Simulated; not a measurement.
## SiO₂: geometry relaxation (part 2 of 2)

Continued. System: SiO₂ (I-42d, 12 atoms in the cell). Method: DFT r2SCAN, scalar-relativistic, plane waves, PAW; cutoff 500 eV, 6×6×4 k-mesh, Gaussian smearing of 0.02 eV. The structure derives from a Materials Project entry. The run did not end well. It belongs to a series of runs on one base structure; here: uniaxial strain along c, a, b and atoms relaxed: -4.5 %.

## The program's output, continued
```
SCF iter   1: F=—  HF=-7120.232388 eV  |F-HF|=—  |Δ(HF+E_count)|=         —  Δρ=6.32e-4  dr2=4.70e-4  dr2_τ=8.65e-3  ethr=6.30e-7  ⟨swp⟩=3.1  Hψ=5893  notcnv=0
preconditioner: auto → Resta (q_TF=auto, 2.305 Å⁻¹)  ε∞=2.6  [insulator: Δε(μ)=6.638 eV  Ē_g=17.861 eV  σ=0.020 eV  W_gap=1.00  n_scr=36 (ndim 8)  ℏωp=22.4 eV  f_vac=0.243  D(μ)=0.00/eV (n_scr^D=0)  ε∞_Penn≈2.6]
SCF iter   2: F=—  HF=-7120.232782 eV  |F-HF|=—  |Δ(HF+E_count)|=   3.94e-4  Δρ=3.84e-4  dr2=1.67e-4  dr2_τ=8.85e-6  ethr=6.30e-7  ⟨swp⟩=2.0  Hψ=2640  notcnv=0
SCF iter   3: F=—  HF=-7120.232746 eV  |F-HF|=—  |Δ(HF+E_count)|=   3.60e-5  Δρ=1.33e-4  dr2=1.71e-5  dr2_τ=4.45e-6  ethr=2.61e-7  ⟨swp⟩=2.0  Hψ=1962  notcnv=0
SCF iter   4: F=—  HF=-7120.232746 eV  |F-HF|=—  |Δ(HF+E_count)|=   4.30e-7  Δρ=4.87e-5  dr2=1.99e-6  dr2_τ=2.05e-7  ethr=2.68e-8  ⟨swp⟩=2.0  Hψ=1992  notcnv=0
SCF iter   5: F=—  HF=-7120.232749 eV  |F-HF|=—  |Δ(HF+E_count)|=   3.07e-6  Δρ=3.53e-5  dr2=1.82e-6  dr2_τ=1.70e-7  ethr=3.10e-9  ⟨swp⟩=2.0  Hψ=2277  notcnv=0
SCF iter   6: F=—  HF=-7120.232749 eV  |F-HF|=—  |Δ(HF+E_count)|=   1.02e-7  Δρ=1.46e-5  dr2=3.00e-7  dr2_τ=6.23e-9  ethr=2.84e-9  ⟨swp⟩=2.7  Hψ=2092  notcnv=0
SCF iter   7: F=—  HF=-7120.232749 eV  |F-HF|=—  |Δ(HF+E_count)|=   1.15e-7  Δρ=2.37e-6  dr2=9.09e-9  dr2_τ=1.54e-10  ethr=4.69e-10  ⟨swp⟩=2.4  Hψ=1981  notcnv=0
SCF iter   8: F=—  HF=-7120.232749 eV  |F-HF|=—  |Δ(HF+E_count)|=   2.73e-9  Δρ=5.84e-7  dr2=4.95e-10  dr2_τ=2.80e-11  ethr=1.42e-11  ⟨swp⟩=2.8  Hψ=2191  notcnv=0
SCF iter   9: F=—  HF=-7120.232749 eV  |F-HF|=—  |Δ(HF+E_count)|=  9.46e-11  Δρ=1.01e-7  dr2=1.09e-11  dr2_τ=7.78e-13  ethr=1.00e-12  ⟨swp⟩=2.6  Hψ=2142  notcnv=0
SCF iter  10: F=-7120.232749 eV  HF=-7120.232749 eV  |F-HF|=1.82e-12  |Δ(HF+E_count)|=  8.19e-12  Δρ=5.06e-9  dr2=2.46e-14  dr2_τ=2.17e-15  ethr=1.00e-12  ⟨swp⟩=6.3  Hψ=5469  notcnv=0
SCF 5 converged in 10 iterations: F = -7120.232749 eV  dr2 = 2.46e-14
relax step   5: F+E_penalty+E_count = -7120.23274914 eV  Δ(F+E_penalty+E_count) = -2.502e-4 eV  max|allowed force component| = 1.093e-4 eV/Å  Δτ_max = 0.0048 Å  P = +1.062 GPa  Ω = 175.936 Å³  energy of the carried Pulay correction = -3.220e-4 eV  fix = [c, alpha, beta, gamma]  reactions: c +3.197 GPa  (10 SCF iters, accepted)
Initial wavefunctions: pseudopotential atomic-orbital guess (no wavefunctions were taken with the density)
iter 1 solved again at ethr=2.01e-7 eV; its pass at ethr=3.10e-3 eV (dr2=1.29e-4 eV) is discarded
SCF iter   1: F=—  HF=-7120.232968 eV  |F-HF|=—  |Δ(HF+E_count)|=         —  Δρ=7.42e-5  dr2=2.01e-7  dr2_τ=1.42e-7  ethr=2.01e-7  ⟨swp⟩=3.9  Hψ=10562  notcnv=0
preconditioner: auto → Resta (q_TF=auto, 2.305 Å⁻¹)  ε∞=2.6  [insulator: Δε(μ)=6.629 eV  Ē_g=17.852 eV  σ=0.020 eV  W_gap=1.00  n_scr=36 (ndim 8)  ℏωp=22.4 eV  f_vac=0.243  D(μ)=0.00/eV (n_scr^D=0)  ε∞_Penn≈2.6]
SCF iter   2: F=—  HF=-7120.233101 eV  |F-HF|=—  |Δ(HF+E_count)|=   1.33e-4  Δρ=3.73e-5  dr2=5.14e-8  dr2_τ=1.33e-6  ethr=3.15e-10  ⟨swp⟩=2.9  Hψ=2631  notcnv=0
SCF iter   3: F=—  HF=-7120.233077 eV  |F-HF|=—  |Δ(HF+E_count)|=   2.40e-5  Δρ=3.04e-6  dr2=6.42e-9  dr2_τ=4.71e-9  ethr=8.03e-11  ⟨swp⟩=2.0  Hψ=2280  notcnv=0
SCF iter   4: F=—  HF=-7120.233077 eV  |F-HF|=—  |Δ(HF+E_count)|=   6.12e-8  Δρ=4.47e-7  dr2=1.80e-10  dr2_τ=6.16e-11  ethr=1.00e-11  ⟨swp⟩=2.0  Hψ=2040  notcnv=0
```

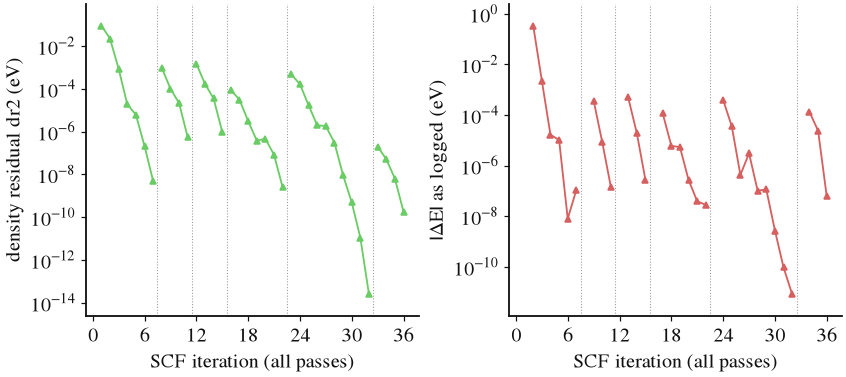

Convergence of the self-consistent field: density residual dr2 and size of the energy change against the SCF iteration. Dotted lines part the SCF passes that the log prints in full.

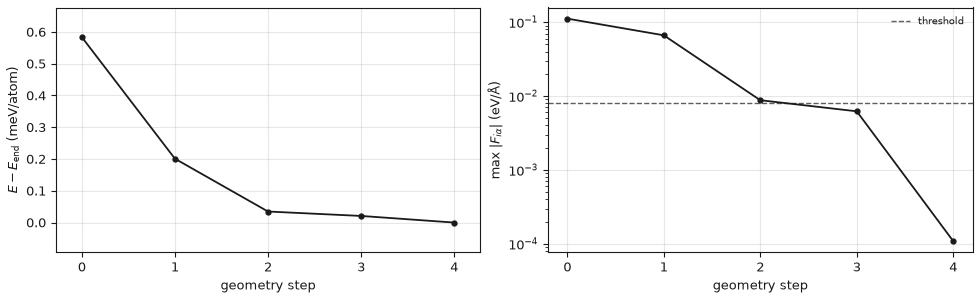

Progress of the relaxation, step by step (the first geometry is step 0 here and step 1 in the log). The run was cut off at its time limit before it had confirmed the relaxation, so the last structure need not be the relaxed one. The largest moves relative to the cell, 0.006 Å, are those of 8 atoms (O5, O6, O7, O8 and others). Si stays in place. Over 4 geometry steps the energy falls by 0.6 meV per atom. The largest force component goes from 0.11 to 0.00011 eV/Å. The pressure goes from 2.57 to 1.06 GPa. (Atoms are counted from 1 in the order of the input.)

## Trajectory as extended XYZ (Å, eV, eV/Å), 5 frames, from step=1 to step=5
```
12
Lattice="5.0045 0.0000 0.0000 0.0000 5.0045 0.0000 0.0000 0.0000 6.9886" Properties=species:S:1:pos:R:3:forces:R:3 step=1 energy=-7120.22575 pressure_GPa=2.57
Si    0.0000    0.0000    0.0000    0.0000   0.0000   0.0000
Si    0.0000    2.5022    1.7471    0.0000   0.0000   0.0000
Si    2.5022    2.5022    3.4943    0.0000   0.0000   0.0000
Si    2.5022    0.0000    5.2414    0.0000   0.0000   0.0000
O     0.5019    1.2511    0.8736    0.1115   0.0000   0.0000
O     1.2511    3.0041    2.6207    0.0000   0.1115   0.0000
O     3.7533    2.0004    2.6207    0.0000  -0.1115   0.0000
O     4.5026    3.7533    0.8736   -0.1115   0.0000   0.0000
O     3.0041    3.7533    4.3678    0.1115   0.0000   0.0000
O     3.7533    0.5019    6.1150    0.0000   0.1115   0.0000
O     1.2511    4.5026    6.1150    0.0000  -0.1115   0.0000
O     2.0004    1.2511    4.3678   -0.1115   0.0000   0.0000
12
Lattice="5.0139 0.0000 0.0000 0.0000 5.0139 0.0000 0.0000 0.0000 6.9886" Properties=species:S:1:pos:R:3:forces:R:3 step=2 energy=-7120.23034 pressure_GPa=1.91
Si    0.0000    0.0000    0.0000    0.0000   0.0000   0.0000
Si    0.0000    2.5069    1.7471    0.0000   0.0000   0.0000
Si    2.5069    2.5069    3.4943    0.0000   0.0000   0.0000
Si    2.5069    0.0000    5.2414    0.0000   0.0000   0.0000
O     0.5023    1.2535    0.8736    0.0663   0.0000   0.0000
O     1.2535    3.0093    2.6207    0.0000   0.0663   0.0000
O     3.7604    2.0046    2.6207    0.0000  -0.0663   0.0000
O     4.5115    3.7604    0.8736   -0.0663   0.0000   0.0000
O     3.0093    3.7604    4.3678    0.0663   0.0000   0.0000
O     3.7604    0.5023    6.1150    0.0000   0.0663   0.0000
O     1.2535    4.5115    6.1150    0.0000  -0.0663   0.0000
O     2.0046    1.2535    4.3678   -0.0663   0.0000   0.0000
12
Lattice="5.0255 0.0000 0.0000 0.0000 5.0255 0.0000 0.0000 0.0000 6.9886" Properties=species:S:1:pos:R:3:forces:R:3 step=3 energy=-7120.23233 pressure_GPa=1.09
Si    0.0000    0.0000    0.0000    0.0000   0.0000   0.0000
Si    0.0000    2.5128    1.7471    0.0000   0.0000   0.0000
Si    2.5128    2.5128    3.4943    0.0000   0.0000   0.0000
Si    2.5128    0.0000    5.2414    0.0000   0.0000   0.0000
O     0.5033    1.2564    0.8736    0.0088   0.0000   0.0000
O     1.2564    3.0161    2.6207    0.0000   0.0088   0.0000
O     3.7691    2.0094    2.6207    0.0000  -0.0088   0.0000
O     4.5222    3.7691    0.8736   -0.0088   0.0000   0.0000
O     3.0161    3.7691    4.3678    0.0088   0.0000   0.0000
O     3.7691    0.5033    6.1150    0.0000   0.0088   0.0000
O     1.2564    4.5222    6.1150    0.0000  -0.0088   0.0000
O     2.0094    1.2564    4.3678   -0.0088   0.0000   0.0000
12
Lattice="5.0231 0.0000 0.0000 0.0000 5.0231 0.0000 0.0000 0.0000 6.9886" Properties=species:S:1:pos:R:3:forces:R:3 step=4 energy=-7120.23250 pressure_GPa=1.08
Si    0.0000    0.0000    0.0000    0.0000   0.0000   0.0000
Si    0.0000    2.5115    1.7471    0.0000   0.0000   0.0000
Si    2.5115    2.5115    3.4943    0.0000   0.0000   0.0000
Si    2.5115    0.0000    5.2414    0.0000   0.0000   0.0000
O     0.5052    1.2558    0.8736    0.0062   0.0000   0.0000
O     1.2558    3.0167    2.6207    0.0000   0.0062   0.0000
O     3.7673    2.0064    2.6207    0.0000  -0.0062   0.0000
O     4.5179    3.7673    0.8736   -0.0062   0.0000   0.0000
O     3.0167    3.7673    4.3678    0.0062   0.0000   0.0000
O     3.7673    0.5052    6.1150    0.0000   0.0062   0.0000
O     1.2558    4.5179    6.1150    0.0000  -0.0062   0.0000
O     2.0064    1.2558    4.3678   -0.0062   0.0000   0.0000
12
Lattice="5.0175 0.0000 0.0000 0.0000 5.0175 0.0000 0.0000 0.0000 6.9886" Properties=species:S:1:pos:R:3:forces:R:3 step=5 energy=-7120.23275 pressure_GPa=1.06
Si    0.0000    0.0000    0.0000    0.0000   0.0000   0.0000
Si    0.0000    2.5087    1.7471    0.0000   0.0000   0.0000
Si    2.5087    2.5087    3.4943    0.0000   0.0000   0.0000
Si    2.5087    0.0000    5.2414    0.0000   0.0000   0.0000
O     0.5095    1.2544    0.8736    0.0001   0.0000   0.0000
O     1.2544    3.0182    2.6207    0.0000   0.0001   0.0000
O     3.7631    1.9993    2.6207    0.0000  -0.0001   0.0000
O     4.5080    3.7631    0.8736   -0.0001   0.0000   0.0000
O     3.0182    3.7631    4.3678    0.0001   0.0000   0.0000
O     3.7631    0.5095    6.1150    0.0000   0.0001   0.0000
O     1.2544    4.5080    6.1150    0.0000  -0.0001   0.0000
O     1.9993    1.2544    4.3678   -0.0001   0.0000   0.0000
```

This output came from the following input.

## Input file
```yaml
crystal:
  lattice:
    - [5.0044559908, 0.0, 0.0]
    - [0.0, 5.0044559908, 0.0]
    - [0.0, 0.0, 6.9885496195]
  atoms:
    - { symbol: Si, position: [0.0, 0.0, 0.0] }
    - { symbol: Si, position: [0.0, 0.5, 0.25] }
    - { symbol: Si, position: [0.5, 0.5, 0.5] }
    - { symbol: Si, position: [0.5, 0.0, 0.75] }
    - { symbol: O, position: [0.1002824365, 0.25, 0.125] }
    - { symbol: O, position: [0.25, 0.6002824365, 0.375] }
    - { symbol: O, position: [0.75, 0.3997175635, 0.375] }
    - { symbol: O, position: [0.8997175635, 0.75, 0.125] }
    - { symbol: O, position: [0.6002824365, 0.75, 0.625] }
    - { symbol: O, position: [0.75, 0.1002824365, 0.875] }
    - { symbol: O, position: [0.25, 0.8997175635, 0.875] }
    - { symbol: O, position: [0.3997175635, 0.25, 0.625] }
basis:
  ecutwfc: 500
kpoints:
  mp_grid: { grid: [6, 6, 4] }
hamiltonian:
  xc: r2scan
scf:
  occupations: { method: gaussian, width: 0.02 }
output:
  forces: true
  stress: true
  eigenvalues: true
relax:
  adjacent_minimum: "off"
  f_tol: 0.008
  max_steps: 40
  cell: { stress_tol: 0.015, fix: [c, angles] }
```

Launch command:
```bash
dft run input.yaml --threads 1 --pin off --max-ram 2560MiB --backend cpu --events-out ev --progress --plain --runs-dir out
```

## Outcome

- outcome: stopped at the time limit
- space group (tolerance 0.01 Å): I-42d (122)
- final cell: a = 5.017 Å, b = 5.017 Å, c = 6.989 Å, α = 90.00°, β = 90.00°, γ = 90.00°
- hardware: 1 thread of Arm Neoverse V2, 24 GiB of memory available, shared host
- wall time: 3.8 min
- peak memory: 0.79 GiB

## What went wrong

The run was cut off by its time limit, so the output is incomplete.
